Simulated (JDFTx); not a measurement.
## HfN: 7 runs along one coordinate

System: HfN (2 atoms in the cell).
Method: Kohn-Sham DFT of a periodic cell, RPBE, PseudoDojo-SR-PBE-0.5-standard, no spin polarisation (JDFTx 1.7.0 (patched build)).

The 7 runs differ only in the geometry, by an even scaling of the cell at fixed fractional positions. The structure derives from an entry of the Crystallography Open Database.

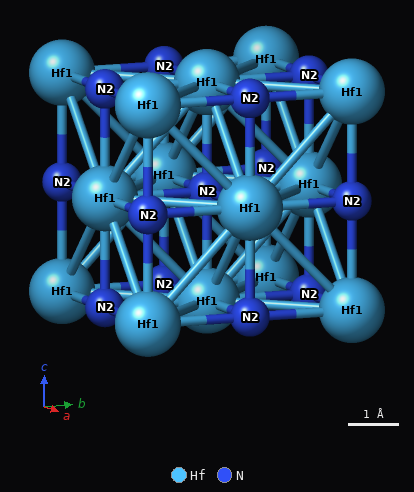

Figure 1. The structure of run 4 (ball-and-stick view of the cell 4 times as large as that of the calculation, set on its symmetry axes, seen slightly off an axis; atoms are numbered from 1 in the order of the input). An atom can appear more than once, as a periodic image.

## Input of run 4
```
lattice \
    0.0000000000     2.2560000000     2.2560000000 \
    2.2560000000     0.0000000000     2.2560000000 \
    2.2560000000     2.2560000000     0.0000000000
latt-scale 1.889726124626 1.889726124626 1.889726124626
coords-type Lattice
ion Hf     0.0000000000     0.0000000000     0.0000000000 1
ion N      0.5000000000     0.5000000000     0.5000000000 1

ion-species pseudo/Hf.upf
ion-species pseudo/N.upf
elec-cutoff 42 336
elec-ex-corr gga-x-rpbe gga-c-pbe
kpoint-folding 10 10 10
elec-smearing Fermi 0.0018374661
elec-n-bands 14
electronic-SCF nIterations 100 energyDiffThreshold 1e-09
electronic-minimize nIterations 30 energyDiffThreshold 1e-7
forces-output-coords Cartesian

dump-name run.$VAR
dump End Ecomponents EigStats BandEigs Kpoints Forces Stress ElecDensity Dtot KEdensity
```

Command:
```bash
jdftx -c 1 -i HfN.in -o HfN.out
```

Run 2 differs from it as follows:
```diff
-    0.0000000000     2.2560000000     2.2560000000 \
-    2.2560000000     0.0000000000     2.2560000000 \
-    2.2560000000     2.2560000000     0.0000000000
+    0.0000000000     2.2255097759     2.2255097759 \
+    2.2255097759     0.0000000000     2.2255097759 \
+    2.2255097759     2.2255097759     0.0000000000
```

## Results, with one run withheld

```tsv
run	volume per atom (Å³)	free energy per atom, from the lowest run given (meV)	pressure (GPa)
1	10.793	98.49	30.86
2	11.023	?	?
3	11.252	31.65	16.26
4	11.482	12.87	10.01
5	11.712	2.60	4.39
6	11.941	0.00	−0.70
7	12.171	4.32	−5.28
```

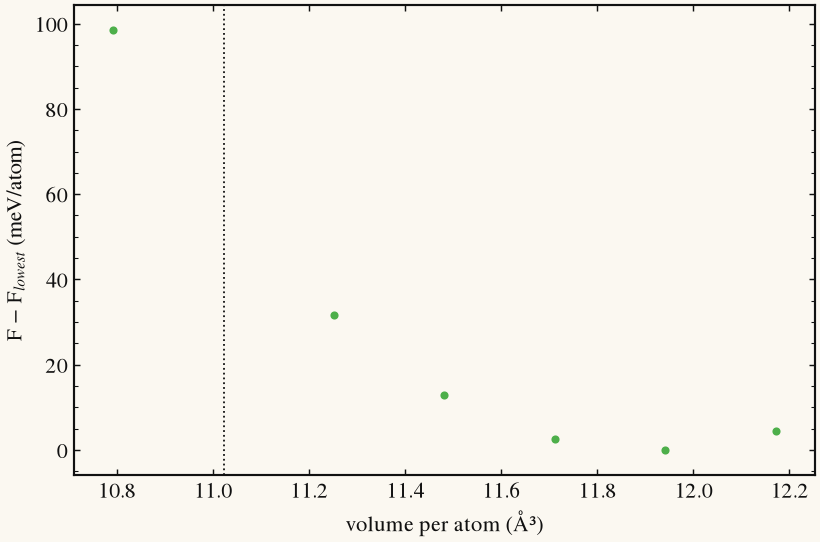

Figure 2. Free energy per atom of the runs given; the dotted line marks run 2.

Estimate the energy of run 2 from the others.

A cubic polynomial in V^(−2/3) (the Birch–Murnaghan form), fitted to the 6 runs given, misses them by at most 0.01 meV per atom. With x = V^(−2/3) − 0.19578 Å⁻², it reads F = 9.3065 + 4662.8 x + 5.8245e+05 x² + 5.3742e+05 x³ (meV per atom). At run 2 it gives 59.77 meV per atom, and the run itself gives 59.84. The slope of the fit gives a pressure −dF/dV of 23.18 GPa there, and the run prints 23.18 GPa. The fit has its minimum at 11.909 Å³ per atom, where V d²F/dV² gives 253 GPa: the bulk modulus at this level, since symmetry fixes the shape and the positions.

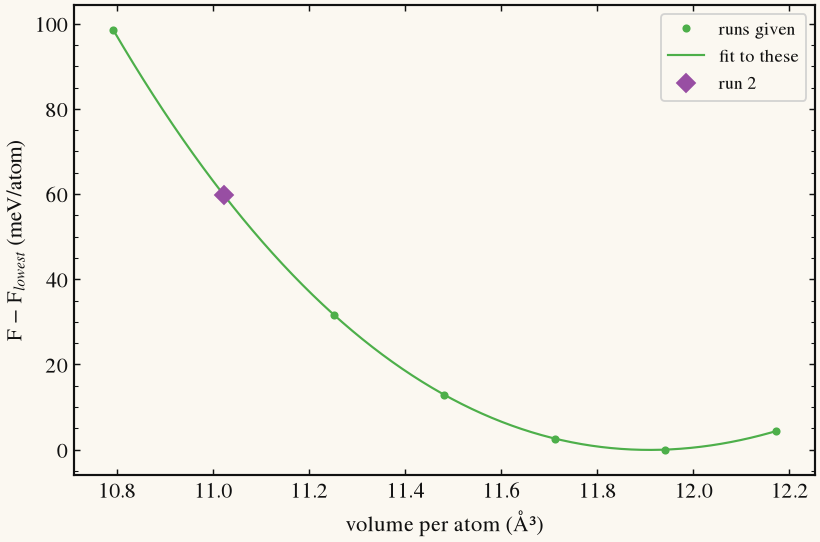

Figure 3. The fit and the withheld run.

## Some lines of the output (run 2)
```
[...]
unit cell volume = 148.77
     Etot =      -60.1599355102749485
        F =      -60.1601684190937718
	HOMO-LUMO gap: +0.002000
	Optical gap  : +0.052904 at state 6 ( [ +0.000000 +0.100000 +0.100000 ] spin 0 )
```

Notes: Spin–orbit coupling is left out, which matters for Hf. The cell holds an odd number of electrons but the run has no spin polarisation.

Run times: 7 timed runs behind this (RPBE equation of state; inputs of 2 atoms) needed 29 to 32 s of wall time each (median 31 s), on one thread of Intel Xeon 6975P-C (Granite Rapids). The hosts were shared with other jobs, which can slow a run.
